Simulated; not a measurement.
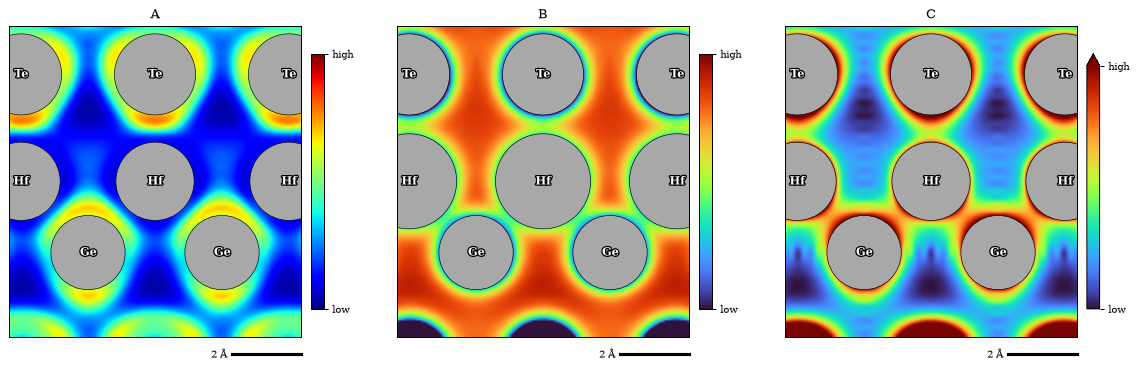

HfGeTe: 3 fields on the (100) plane of the conventional cell, with unlabelled colour scales. Grey discs cover the atomic cores.

Space group P4/nmm; changed on purpose from its base cell (biaxial strain in the a-b plane, c and atoms relaxed: +1.5 %).

Level of theory: DFT PBEsol, scalar-relativistic, plane waves, PAW.

Which field does each panel show? The fields are: electron localisation function, electrostatic potential energy of an electron and valence pseudo-density.

Answer. Panel A: electron localisation function. Panel B: electrostatic potential energy of an electron (low next to the atoms, rising into the space between them). Panel C: valence pseudo-density. From the grid: Hf–Ge (2.84 Å): ρ is about 0.29 e/Å³ halfway; the ELF peaks at about 0.65 in the valence shell of Ge, 1.2 Å from its nucleus, and is about 0.45 at the midpoint. Hf–Te (3.11 Å): ρ is about 0.26 e/Å³ halfway; the ELF peaks at about 0.80 in the valence shell of Te, 1.3 Å from its nucleus, and is about 0.55 at the midpoint.

Cost: the PBEsol cell relaxation behind this (6 atoms in its input) needed 2.3 min on one thread of virtual AMD Turin (Zen 5), with a peak memory of 0.74 GiB. The host was shared with other jobs. The program was a development build.
